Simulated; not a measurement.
## Geometry relaxation, with input and output: FeHO2 (part 1 of 3)

The run: geometry relaxation of FeHO2 (Pnma, 16 atoms in the cell). Method and program: DFT, PBE, plane-wave PAW, default files, scalar-relativistic, spin-polarised.

The structure derives from an entry of the Crystallography Open Database. It belongs to a series of runs on one base structure; here: ions relaxed at fixed cell. Figures and captions count atoms from 1; the log counts them from 0 in places.

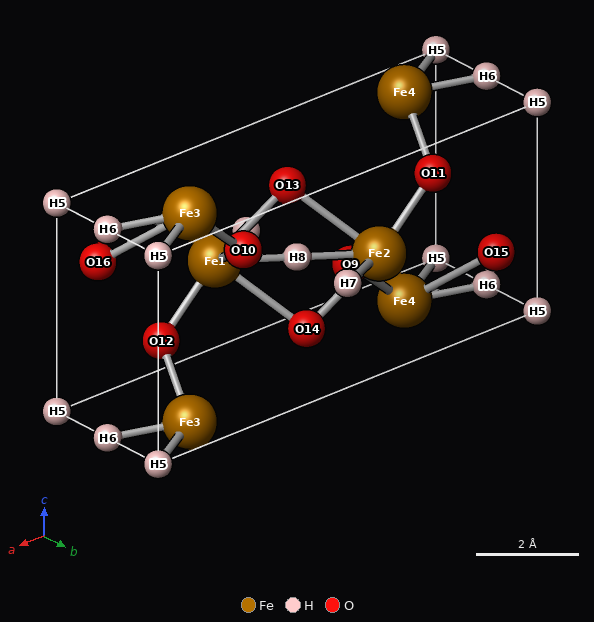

The structure as given in the input (ball-and-stick view of the cell of the calculation, seen at an oblique angle; atoms are numbered from 1 in the order of the input).

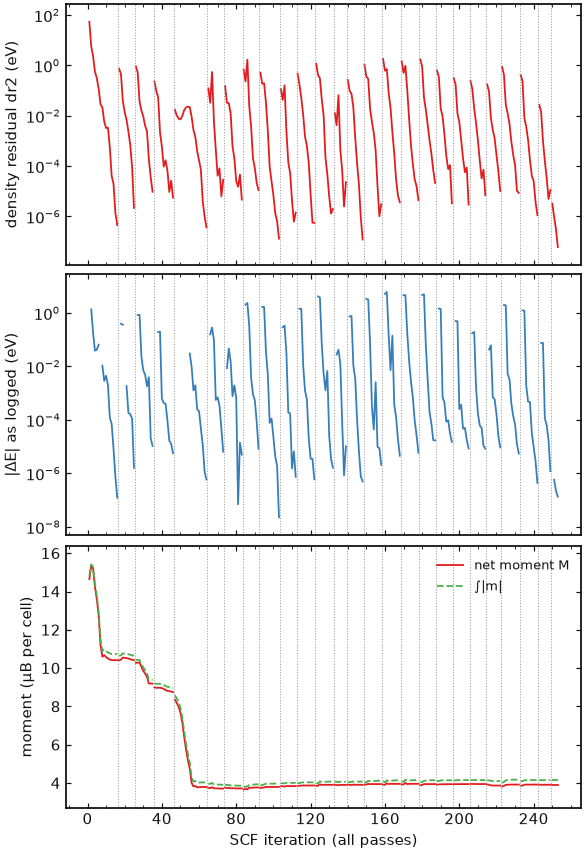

Convergence of the self-consistent field: density residual dr2, size of the energy change and magnetic moment against the SCF iteration. The dotted lines part the SCF passes of the relaxation: geometry steps, rejected trials and re-solves on a re-selected basis. The 26 passes take 4 to 18 iterations each, 253 in all. The net moment goes from 14.7 to 3.9 μB per cell.

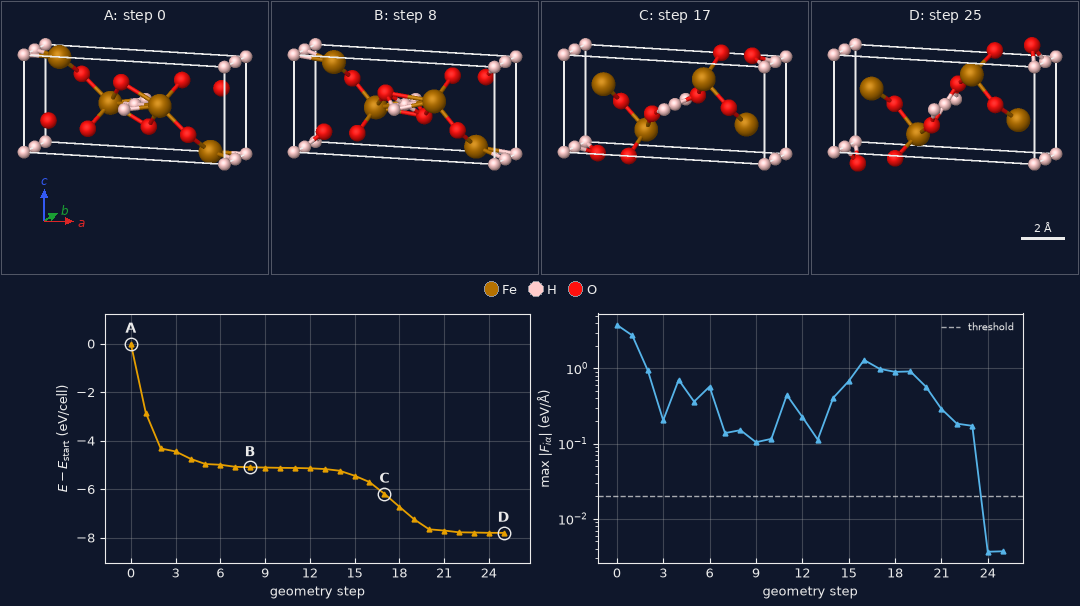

Frames of the relaxation (ball-and-stick view of the cell of the calculation, seen slightly off an axis) above the curves, on which the letters mark them (the first geometry is step 0 here and step 1 in the log).

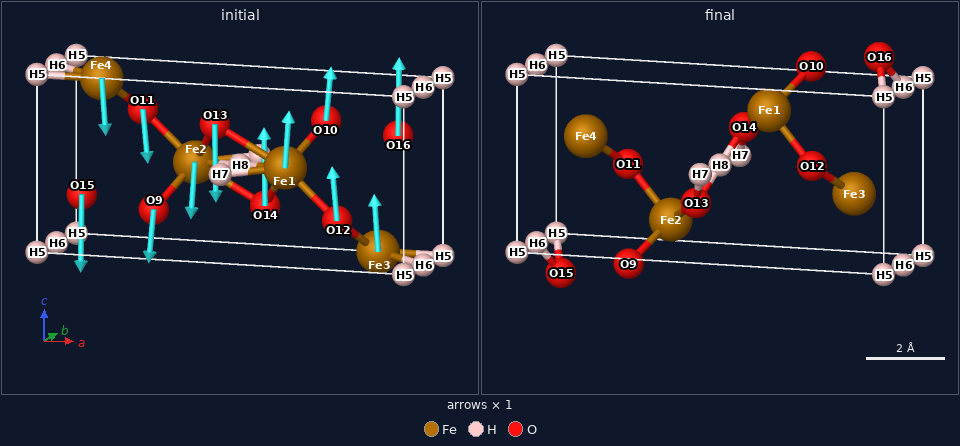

Before (left) and after (right) the relaxation, at one scale (ball-and-stick view of the cell of the calculation, seen slightly off an axis). The teal arrows give the displacements, at true length. After 25 geometry steps the energy has fallen by 7.799 eV per cell of the calculation. The largest force component goes from 3.8 to 0.0037 eV/Å. The largest moves, 2.05 Å, are those of O13, O14, O15 and O16. Largest moves by element: O 2.05 Å, Fe 1.51 Å. H stays in place. The lattice vectors keep their values. Among the contacts that change: Fe1–O13 2.172 → 3.223 Å, Fe1–H7 1.686 → 2.420 Å, H5–O15 1.447 → 1.230 Å, Fe1–O14 2.271 → 2.087 Å. Bonds break: Fe1–H7 (1.69 → 2.42 Å), Fe1–H8 (1.69 → 2.42 Å), Fe1–O13 (2.17 → 3.22 Å), Fe2–H7 (1.69 → 2.42 Å). Among the angles that change: O15–Fe4–O15 83.7° → 93.1°, Fe4–O15–Fe4 83.7° → 93.1°, O11–Fe4–O15 85.6° → 77.6°. The space group stays Pnma (No. 62). (Atoms are counted from 1 in the order of the input.)

The input and output of the run follow.

## Input file
```yaml
crystal:
  lattice:
    - [10.0, 0.0, 0.0]
    - [0.0, 3.03, 0.0]
    - [0.0, 0.0, 4.64]
  atoms:
    - { symbol: Fe, position: [0.65, 0.25, 0.53], spin: 5.0 }
    - { symbol: Fe, position: [0.35, 0.75, 0.47], spin: 5.0 }
    - { symbol: Fe, position: [0.85, 0.75, 0.03], spin: 5.0 }
    - { symbol: Fe, position: [0.15, 0.25, 0.97], spin: 5.0 }
    - { symbol: H, position: [0.0, 0.0, 0.0] }
    - { symbol: H, position: [0.0, 0.5, 0.0] }
    - { symbol: H, position: [0.5, 0.0, 0.5] }
    - { symbol: H, position: [0.5, 0.5, 0.5] }
    - { symbol: O, position: [0.2917, 0.25, 0.25] }
    - { symbol: O, position: [0.7083, 0.75, 0.75] }
    - { symbol: O, position: [0.2083, 0.75, 0.75] }
    - { symbol: O, position: [0.7917, 0.25, 0.25] }
    - { symbol: O, position: [0.4583, 0.25, 0.75] }
    - { symbol: O, position: [0.5417, 0.75, 0.25] }
    - { symbol: O, position: [0.0417, 0.75, 0.25] }
    - { symbol: O, position: [0.9583, 0.25, 0.75] }
magnetization:
  spin_polarized: true
kpoints:
  mp_grid: { grid: [5, 15, 10] }
scf:
  occupations: { method: fermi_dirac, width: 0.05 }
hamiltonian:
  xc: pbe
  pseudopotentials: { kind: paw }
output:
  forces: true
  stress: true
  populations: true
  efg:
    quadrupole_moments_barn: { Fe: 0.16, H: 0.00285783, O: -0.02558 }
    contact_densities: true
relax:
  f_tol: 0.02
  max_steps: 60
```

Launch command:
```bash
dft run input.yaml --threads 4 --pin off --max-ram 10240MiB --backend cpu --events-out ev --progress --plain --runs-dir out
```

## What the program printed
```
Warning: where an SCF of this run starts from atoms to list the orders of its open shells, Fe (sites 0, 1, 2, 3, from 0) starts with 4.00 μB on its 3d shell, in the place of the 5.00 μB that the deck gives it: its open shells can hold no more by Hund's first rule. To start from spheres of the given moment, type scf.initial_density.shell_occupations: []
Warning: output.stress: scf.convergence.dr2_threshold = 1e-7 eV (the SCF's general default) is looser than the 1.6e-9 eV advised for a printed stress (1e-10 eV for each atom of the cell: 16). What an SCF threshold leaves in a stress goes as its square root, and in the free energy as the threshold itself, and one threshold admits the most on a small cell: of the crystals measured, under no hybrid functional and no lock of the moments, on runs that ended without the residual-converged pass, on stresses that held no estimate of that error, the worst erred by over 100 MPa in a component at 1e-7 eV an atom and by under 5 at 1e-10. Every solve of this run answers to scf.convergence.dr2_threshold, and the tensor of one is reported: a single SCF on the reported geometry and on this run's grids (its basis.xc_grid and basis.ecutrho_ratio typed), with scf.convergence.dr2_threshold at 1.6e-9 eV or tighter, prints it and tightens no other solve. Else set scf.convergence.dr2_threshold to 1.6e-9 eV or tighter. The threshold is an SCF's pass mark: one that does not reach it within its budget of iterations ends unconverged, or closes short of it on a stop that the run arms, and scf.convergence.dr2_threshold's page says what that costs each kind of run
Engine: dft, x86_64-unknown-linux-gnu
Pseudopotentials: kind: paw
Pseudopotential: Fe, paw, valence charge 16, recommended cutoff 420 eV (normal), Fe.paw
Pseudopotential: H, paw, valence charge 1, recommended cutoff 420 eV (normal), H.paw
Pseudopotential: O, paw, valence charge 6, recommended cutoff 420 eV (normal), O.paw
Functional definition: PBE
  parameter kappa = 0.804
  parameter beta = 0.06672455060314922
  exchange = pbe_x(kappa = kappa, mu = beta*pi^2/3)
  correlation = pbe_c(beta = beta)
Crystal: 16 atoms, lattice volume = 140.592 Å³
Basis set: ecut = 420 eV, 2741 PW (Γ), exchange–correlation on 144×48×64 points (8 copies of the dense FFT grid, shifted against one another)
Bands: 84, of which v1, the nominal top of the filled ones, is band 58 counted from 1 (57 counted from 0)
Symmetry: 8 space group operations
Space group: Pnma (ITA 62), of the structure as read, at distance tolerance 5.2e-5 Å
Magnetic group: BNS 62.441 (UNI 539), of the structure as read, at distance tolerance 5.2e-5 Å
k-points: 144 of 750
Non-local potential: Fe, projectors of the file, l = 0: 3, l = 1: 2, l = 2: 3, l = 3: 1
Non-local potential: H, projectors of the file, l = 0: 2, l = 1: 1
Non-local potential: O, projectors of the file, l = 0: 2, l = 1: 2, l = 2: 1
PAW form: soft (Blöchl's): semilocal exchange-correlation on the pseudo side does not see the compensation charge
PAW one-centre angular grid: Fe, 590 points (default); XC on 64 Gauss nodes
PAW one-centre angular grid: H, 110 points (default); XC on 64 Gauss nodes
PAW one-centre angular grid: O, 110 points (default); XC on 64 Gauss nodes
Initial density: superposition of atomic densities (chi_scale 0.1, normalization cell, long waves kept (reshape's long-wave potential 0.11 eV rms))
Starting moments: Σ|m| = 20 μB on 4 of 16 sites
Initial wavefunctions: pseudopotential atomic-orbital guess
Functional: x = pbe(κ = 0.804, μ = 0.2195149727645171), c = pbe(β = 0.06672455060314922)
SCF iter   1: F=—  HF=-22511.439022 eV  |F-HF|=—  |Δ(HF+E_count)|=         —  Δρ=1.09e-1 (↑8.44e-2 ↓1.09e-1)  dr2=5.36e1  dr2_m=9.82e-1  M=14.653 μB ∫|m|=14.831 μB  β_m=0.30  ethr=3.10e-3  ⟨swp⟩=6.0  Hψ=89619  notcnv=0  defer=255
Mixer restart at iter 1: flushing history
preconditioner: auto → Kerker (q_TF=auto, 2.642 Å⁻¹)  [metal: Δε(μ)=0.001 eV  Ē_g=12.908 eV  σ=0.050 eV  W_gap=0.00  n_scr=44 (ndim 8)  ℏωp=28.7 eV  f_vac=0.018  D(μ)=17.25/eV (n_scr^D=252)]
spin=Collinear: Kerker preconditioning applied to the charge; magnetization (m = ρ↑ − ρ↓) channel mixes plain (no charge-response kernel on spin).
SCF iter   2: F=—  HF=-22510.081252 eV  |F-HF|=—  |Δ(HF+E_count)|=    1.36e0  Δρ=4.10e-2 (↑2.67e-2 ↓4.10e-2)  dr2=5.67e0  dr2_m=5.07e-1  M=15.369 μB ∫|m|=15.421 μB  β_m=0.34  ethr=3.10e-3  ⟨swp⟩=3.0  Hψ=50886  notcnv=0  defer=3530
SCF iter   3: F=—  HF=-22510.259898 eV  |F-HF|=—  |Δ(HF+E_count)|=   1.79e-1  Δρ=2.60e-2 (↑1.89e-2 ↓2.60e-2)  dr2=2.33e0  dr2_m=2.88e-1  M=15.206 μB ∫|m|=15.287 μB  β_m=0.64  ethr=3.10e-3  ⟨swp⟩=2.1  Hψ=31005  notcnv=0  defer=3474
SCF iter   4: F=—  HF=-22510.298583 eV  |F-HF|=—  |Δ(HF+E_count)|=   3.87e-2  Δρ=1.52e-2 (↑1.47e-2 ↓1.52e-2)  dr2=5.67e-1  dr2_m=1.70e-1  M=14.239 μB ∫|m|=14.399 μB  β_m=0.73  ethr=2.01e-3  ⟨swp⟩=2.2  Hψ=38923  notcnv=0  defer=3438
SCF iter   5: F=—  HF=-22510.340643 eV  |F-HF|=—  |Δ(HF+E_count)|=   4.21e-2  Δρ=1.52e-2 (↑1.52e-2 ↓8.13e-3)  dr2=3.12e-1  dr2_m=9.15e-2  M=13.601 μB ∫|m|=13.784 μB  β_m=0.86  ethr=4.89e-4  ⟨swp⟩=2.2  Hψ=39100  notcnv=0  defer=3435
SCF iter   6: F=—  HF=-22510.405886 eV  |F-HF|=—  |Δ(HF+E_count)|=   6.52e-2  Δρ=1.05e-2 (↑4.03e-3 ↓1.05e-2)  dr2=1.18e-1  dr2_m=5.19e-2  M=12.751 μB ∫|m|=12.952 μB  β_m=0.84  ethr=2.69e-4  ⟨swp⟩=2.8  Hψ=42927  notcnv=0  defer=3451
SCF iter   7: F=—  HF=-22510.526492 eV  |F-HF|=—  |Δ(HF+E_count)|=         —  Δρ=1.43e-2 (↑1.33e-2 ↓1.43e-2)  dr2=2.85e-2  dr2_m=2.32e-1  M=11.204 μB ∫|m|=11.484 μB  β_m=0.93  ethr=1.02e-4  ⟨swp⟩=2.1  Hψ=38326  notcnv=0  defer=3451
SCF iter   8: F=—  HF=-22510.515823 eV  |F-HF|=—  |Δ(HF+E_count)|=   1.07e-2  Δρ=5.21e-3 (↑3.74e-3 ↓5.21e-3)  dr2=2.15e-2  dr2_m=1.74e-2  M=10.598 μB ∫|m|=10.904 μB  β_m=0.87  ethr=2.46e-5  ⟨swp⟩=2.0  Hψ=43681  notcnv=0  defer=3451
SCF iter   9: F=—  HF=-22510.518697 eV  |F-HF|=—  |Δ(HF+E_count)|=   2.87e-3  Δρ=1.91e-3 (↑1.72e-3 ↓1.91e-3)  dr2=5.75e-3  dr2_m=2.64e-3  M=10.680 μB ∫|m|=10.981 μB  β_m=0.93  ethr=1.85e-5  ⟨swp⟩=2.0  Hψ=42429  notcnv=0  defer=3451
SCF iter  10: F=—  HF=-22510.523161 eV  |F-HF|=—  |Δ(HF+E_count)|=   4.46e-3  Δρ=2.48e-3 (↑1.90e-3 ↓2.48e-3)  dr2=3.25e-3  dr2_m=5.38e-3  M=10.577 μB ∫|m|=10.887 μB  β_m=0.93  ethr=4.96e-6  ⟨swp⟩=2.2  Hψ=34869  notcnv=0  defer=3451
SCF iter  11: F=—  HF=-22510.525145 eV  |F-HF|=—  |Δ(HF+E_count)|=   1.98e-3  Δρ=2.07e-3 (↑1.03e-3 ↓2.07e-3)  dr2=3.38e-3  dr2_m=2.63e-3  M=10.504 μB ∫|m|=10.820 μB  β_m=0.97  ethr=2.80e-6  ⟨swp⟩=2.6  Hψ=39537  notcnv=0  defer=3451
SCF iter  12: F=—  HF=-22510.525268 eV  |F-HF|=—  |Δ(HF+E_count)|=   1.24e-4  Δρ=8.56e-4 (↑6.90e-4 ↓8.56e-4)  dr2=5.54e-4  dr2_m=6.63e-4  M=10.453 μB ∫|m|=10.772 μB  β_m=0.98  ethr=2.80e-6  ⟨swp⟩=1.9  Hψ=31119  notcnv=0  defer=3451
SCF iter  13: F=—  HF=-22510.525199 eV  |F-HF|=—  |Δ(HF+E_count)|=   6.96e-5  Δρ=1.89e-4 (↑1.44e-4 ↓1.89e-4)  dr2=4.05e-5  dr2_m=2.51e-5  M=10.419 μB ∫|m|=10.740 μB  β_m=0.99  ethr=4.78e-7  ⟨swp⟩=2.1  Hψ=34613  notcnv=0  defer=3449
SCF iter  14: F=—  HF=-22510.525207 eV  |F-HF|=—  |Δ(HF+E_count)|=   8.35e-6  Δρ=1.31e-4 (↑7.63e-5 ↓1.31e-4)  dr2=1.95e-5  dr2_m=1.04e-5  M=10.417 μB ∫|m|=10.738 μB  β_m=1.00  ethr=3.49e-8  ⟨swp⟩=2.2  Hψ=37062  notcnv=0  defer=3449
SCF iter  15: F=—  HF=-22510.525208 eV  |F-HF|=—  |Δ(HF+E_count)|=   7.43e-7  Δρ=3.13e-5 (↑1.18e-5 ↓3.13e-5)  dr2=1.39e-6  dr2_m=3.38e-7  M=10.420 μB ∫|m|=10.741 μB  β_m=1.00  ethr=1.68e-8  ⟨swp⟩=2.2  Hψ=32343  notcnv=0  defer=3449
SCF iter  16: F=-22510.525208 eV  HF=-22510.525208 eV  |F-HF|=3.72e-7  |Δ(HF+E_count)|=   1.23e-7  Δρ=1.09e-5 (↑7.25e-6 ↓1.09e-5)  dr2=4.55e-7  dr2_m=1.25e-8  M=10.420 μB ∫|m|=10.741 μB  ethr=1.20e-9  ⟨swp⟩=1.7  Hψ=66396  notcnv=0
SCF 1 converged in 16 iterations: F = -22510.525208 eV  dr2 = 4.55e-7
  greatest PAW one-centre occupation: 1.002 electrons in one spin orbital (limit 2), on the Fe atom at site 3 (counted from 0), in its partial waves of l = 1
relax step   1: F+E_penalty+E_count = -22510.52520776 eV  Δ(F+E_penalty+E_count) = +0.000e0 eV  max|allowed force component| = 3.795e0 eV/Å  Δτ_max = 0.0000 Å  (16 SCF iters, dr2 threshold 1.00e-5 eV, accepted)
Initial density: handed on by an earlier stage of this run
Starting moments: Σ|m| = 20 μB on 4 of 16 sites; this step starts from the density that it was given
Initial wavefunctions: those handed on with the density
iter 1 solved again at ethr=6.45e-4 eV; its pass at ethr=3.10e-3 eV (dr2=7.48e-1 eV) is discarded
```

Time and hardware: a run of the calculation behind this (16 atoms in its input) needed 14 min of wall time on 4 threads of Intel Xeon 6975P-C (Granite Rapids), with a peak memory of 2.7 GiB. The host was shared, and the program was a development build.
